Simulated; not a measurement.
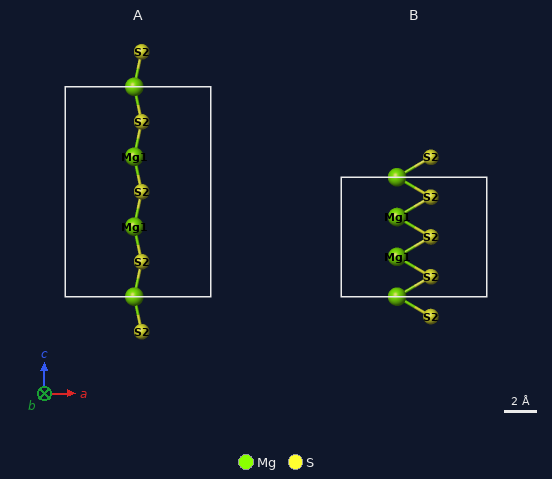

Two geometries of a wire of composition MgS, drawn at one scale. One is the start of a relaxation, the other its converged end. A ball-and-stick model of the 3 repeat of the cell, with the vacuum cut short, seen along the b axis.

Computed with DFT PBE, scalar-relativistic, plane waves, PAW. Settings: plane-wave cutoff 420 eV; k-point mesh 1 × 1 × 26; occupations gaussian; smearing width 0.05 eV; collinear spin; cell relaxed at fixed a, b, alpha, beta, gamma; force threshold 0.01 eV/Å; at most 45 steps.

Q: Which one is relaxed?

A: Structure A is the relaxed one. Case: strip chain of atoms. The energy falls by 1.614 eV per cell of the calculation in 21 accepted moves (23 points after the start). Largest force component: 0.053 eV/Å at the start, 0.0019 eV/Å at the end. The SCF was repeated twice at an unchanged geometry on a basis and grid sized afresh for the cell, which shifted the energy by 0.321 eV per cell of the calculation at most. The largest moves relative to the layer's centre, 0.83 Å, are those of Mg1 and S2. Largest moves by element: Mg 0.83 Å, S 0.83 Å. Along the periodic axis the drawn cell goes c 7.484 → 13.150 Å (+75.7 %). Some distances before and after: Mg1–Mg1 2.495 → 4.383 Å, S2–S2 2.495 → 4.383 Å, Mg1–S2 2.458 → 2.240 Å. Bond angles that change, for instance: S2–Mg1–S2 61.0° → 156.2°, Mg1–S2–Mg1 61.0° → 156.2°. The program noted that the starting moments weren't kept. The run may lie on a higher electronic state than the lowest, so the end point isn't shown to be the ground-state structure.

Time and hardware: the PBE cell relaxation behind this (2 atoms in its input) took 79 s of wall time on 2 threads of AMD EPYC 9R45 (Zen 5), with a peak memory of 0.74 GiB. Launch command: `dft run input.yaml --threads 2 --pin off --max-ram 5120MiB --backend cpu --events-out ev --progress --plain --runs-dir out`. The host was shared, so the time is rough. The program was a development build.
